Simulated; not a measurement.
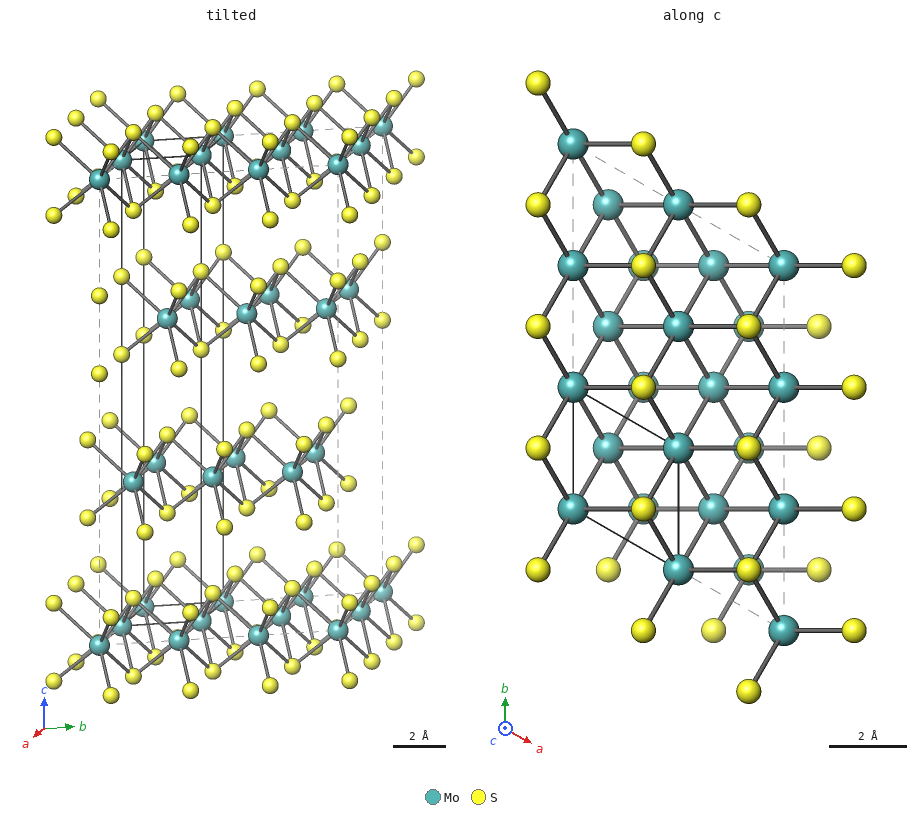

Ball-and-stick representation of a periodic structure, projected slightly off an axis and along the c axis. One conventional unit cell is drawn solid; the view covers 2×3×1 cells. Some atoms of the next cells are drawn as well.

MoS₂, space group R3m (No. 160), a = 3.18 Å, b = 3.18 Å, c = 18.58 Å, α = 90.00°, β = 90.00°, γ = 120.00°.

Electronic-structure method: unnamed code, DFT, r2SCAN, plane waves, PAW. Parameters: plane-wave cutoff 500 eV, k-points about 0.23 Å⁻¹ apart, no spin polarisation.

> Metal or not?

A semiconductor at this level, with a gap of 1.03 eV, indirect; the smallest direct gap is 1.80 eV.

> Give the pressure and its sign.

The computed pressure is 1.2 GPa (compressed: it would expand).

The cell started as a structure as deposited in the Crystallography Open Database. Earlier steps of the study may have refined or changed the cell and positions. A calculation with the program used it as input.

The r2SCAN single point behind this (3 atoms in its input) needed 15 s (wall time) on 2 threads of Arm Neoverse V1, with a peak memory of 0.51 GiB. The host was shared, so the time is rough. The program was a development build.
